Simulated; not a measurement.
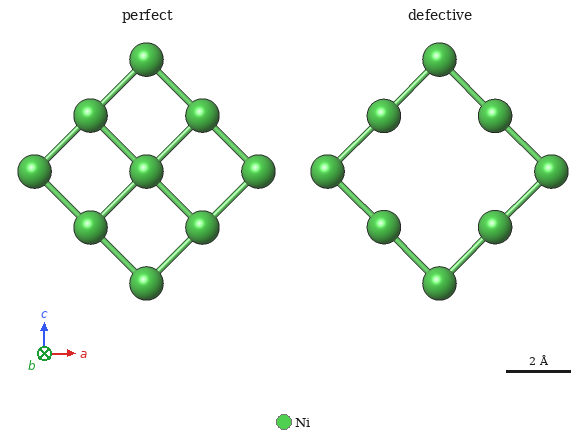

Left: perfect Ni. Right: the same region with one point defect, after relaxing the atoms in a supercell of 16 sites. Style: ball-and-stick. Shown: the atoms within 4.9 Å of one point, in a slice 3.4 Å thick across the line of sight, along the b axis.

Method: DFT PBE, scalar-relativistic, plane waves, PAW. Settings: plane-wave cutoff 420 eV; k-point mesh 5 × 5 × 5; occupations gaussian; smearing width 0.1 eV; collinear spin. The cell is small and the k-mesh coarse, so the numbers are rough. The axes drawn are those of the host's conventional cell.

### What kind of defect was made?

A nickel atom is taken out (a vacancy).

The charge state of the cell is 0.

### How does the lattice respond?

Around the empty Ni site the host had 12 Ni at 2.49 Å; after relaxation the nearest atoms are 12 Ni at 2.47 Å. Relaxing the atoms from the host's sites lowers the energy by 0.02 eV. At a tolerance of 0.02 Å the relaxed supercell has space group Im-3m.

Wall-clock times, where recorded: PBE single point (16 atoms), 58 s; PBE relaxation (15 atoms), 2.5 min. They ran on 4 threads of AMD EPYC (Zen 3). The times give a sense of scale, and aren't a controlled comparison. The machines were shared with other jobs. The program was a development build.
